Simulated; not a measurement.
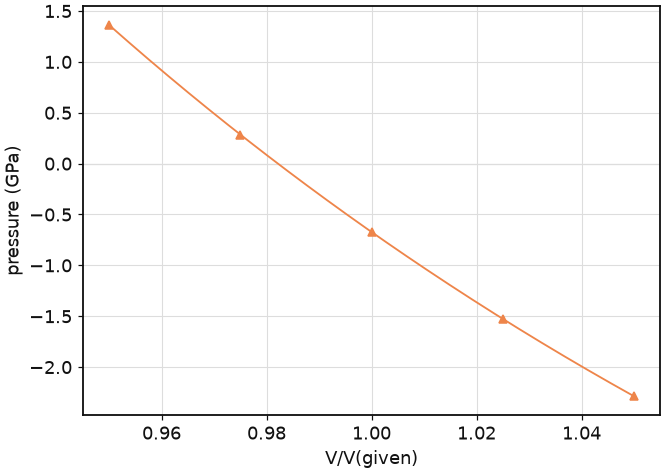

Figure. Pressure against V/V(given) for CeMg, space group Pm-3m (No. 221).

V(given) is 28.28 Å³/atom.

The pressure falls from 1.362 GPa at V/V(given) 0.950 to −2.288 GPa at 1.050, and changes sign near 0.982. The volume at zero pressure from a fit of the pressures is 27.8 Å³/atom. The bulk modulus from that fit is 38.6 GPa.

Method: periodic Kohn-Sham DFT of a crystal at fixed atoms, scaled to the stated factor times the given cell; pressure positive in compression. Level: r2SCAN.

method frozen-core PAW; relativity scalar; k mesh 10×10×10; occupations Fermi–Dirac; smearing width 0.03 eV; wave cutoff 500 eV; PAW set soft_2.

Cell as given: a = 3.839 Å, b = 3.839 Å, c = 3.839 Å, α = 90.00°, β = 90.00°, γ = 90.00°; 2 atoms.

Note: PAW files made with PBE; no spin-orbit coupling on heavy atoms; open f shell, the state may not be the lowest.

Timing: 5 timed runs behind this (inputs of 2 atoms) took 20 to 32 s of wall time each (median 21 s), on one thread (processor not recorded). The program was a development build.
